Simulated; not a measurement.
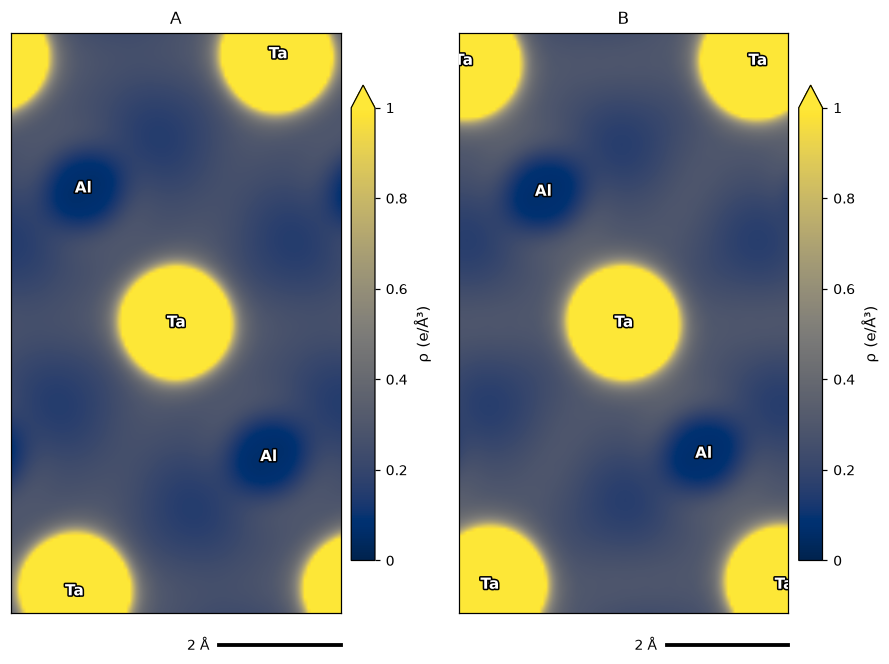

TaAl$_{3}$. The valence electron density of two cells that differ in size and shape, on the (001) plane of each (indices in the axes of the calculation cell), at one length scale and on one colour scale: A has 13.9 Å³ an atom and B 13.1.

Method: DFT PBEsol, scalar-relativistic, plane waves, PAW.

The larger cell:

```yaml
crystal:
  lattice:
    - [-1.89400, 1.89400, 3.88099]
    - [1.89400, -1.89400, 3.88099]
    - [1.89400, 1.89400, -3.88099]
  atoms:
    - { symbol: Ta, position: [0.50000, 0.50000, 0.00000] }
    - { symbol: Al, position: [0.00000, 0.00000, 0.00000] }
    - { symbol: Al, position: [0.75000, 0.25000, 0.50000] }
    - { symbol: Al, position: [0.25000, 0.75000, 0.50000] }
```

The smaller cell: a = 4.830 Å, b = 4.830 Å, c = 4.830 Å, α = 136.69°, β = 136.69°, γ = 62.91°.

What changes from the larger cell to the smaller?

Answer. From the larger cell to the smaller, the shortest Ta–Al contact goes from 2.68 to 2.52 Å, and the density at its midpoint from 0.32 to 0.4 e/Å³; the pressure goes from 20 to 35 GPa.

Cost: of two timed runs behind this (PBEsol single point; inputs of 4 atoms), the shorter took 10 s of wall time and the longer 11 s, on 2 threads of Arm Neoverse V2. The hosts were shared with other jobs. The program was a development build.
